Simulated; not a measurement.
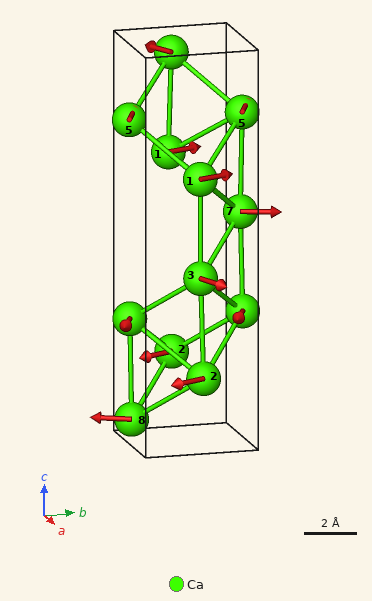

This is a relaxation of crystalline Ca (built on the database_92 type). The starting structure is drawn; red arrows show the displacements (the part carried along by the change of the cell is left out), magnified 20 times.

A ball-and-stick model of the cell of the calculation, seen slightly off an axis.

Case: structure listed in a database for this formula (P4_12_12, No. 92).

The calculation used DFT PBE, scalar-relativistic, plane waves, PAW.

The input:
```yaml
crystal:
  lattice:
    - [4.561378, 0.0, 0.0]
    - [0.0, 4.561378, 0.0]
    - [0.0, 0.0, 16.031352]
  atoms:
    - { symbol: Ca, position: [0.00713, 0.483393, 0.687587] }
    - { symbol: Ca, position: [0.99287, 0.516607, 0.187587] }
    - { symbol: Ca, position: [0.983393, 0.49287, 0.437587] }
    - { symbol: Ca, position: [0.016607, 0.50713, 0.937587] }
    - { symbol: Ca, position: [0.516607, 0.99287, 0.812413] }
    - { symbol: Ca, position: [0.483393, 0.00713, 0.312413] }
    - { symbol: Ca, position: [0.49287, 0.983393, 0.562413] }
    - { symbol: Ca, position: [0.50713, 0.016607, 0.062413] }
basis:
  ecutwfc: 420
kpoints:
  mp_grid: { grid: [8, 8, 4] }
hamiltonian:
  xc: pbe
scf:
  occupations: { method: gaussian, width: 0.1 }
output:
  forces: true
  stress: true
  eigenvalues: true
relax:
  adjacent_minimum: "off"
  f_tol: 0.01
  max_steps: 80
  cell: { stress_tol: 0.05 }
```

Q: Describe the change and its energy.

A: The energy falls by 43.5 meV per cell of the calculation in 3 accepted moves (4 points after the start). Largest force component: 0.042 eV/Å at the start, 0.00078 eV/Å at the end. Pressure: 0.16 GPa at the start and 0.03 GPa at the end. The SCF was repeated once at an unchanged geometry on a basis and grid sized afresh for the cell, which shifted the energy by 0.1 meV per cell of the calculation at most. The largest moves relative to the cell, 0.082 Å, are those of 8 atoms (Ca1, Ca2, Ca3, Ca4 and others). Ca3 goes along [2 1 0]. Cell: a = b 4.561 → 4.483 Å (−1.7 %), c 16.031 → 16.711 Å (+4.2 %). Volume +0.7 %. Among the contacts that change: Ca1–Ca3 4.010 → 4.178 Å, Ca1–Ca5 3.744 → 3.797 Å, Ca1–Ca5 (another image) 3.848 → 3.795 Å, Ca1–Ca7 3.838 → 3.796 Å. The space group (tolerance 0.01 Å) goes from P4_12_12 (No. 92) to I4/mmm (No. 139).

Cost: the PBE cell relaxation behind this (8 atoms in its input) needed 3.9 min of wall time on one thread (processor not recorded). The program was a development build.
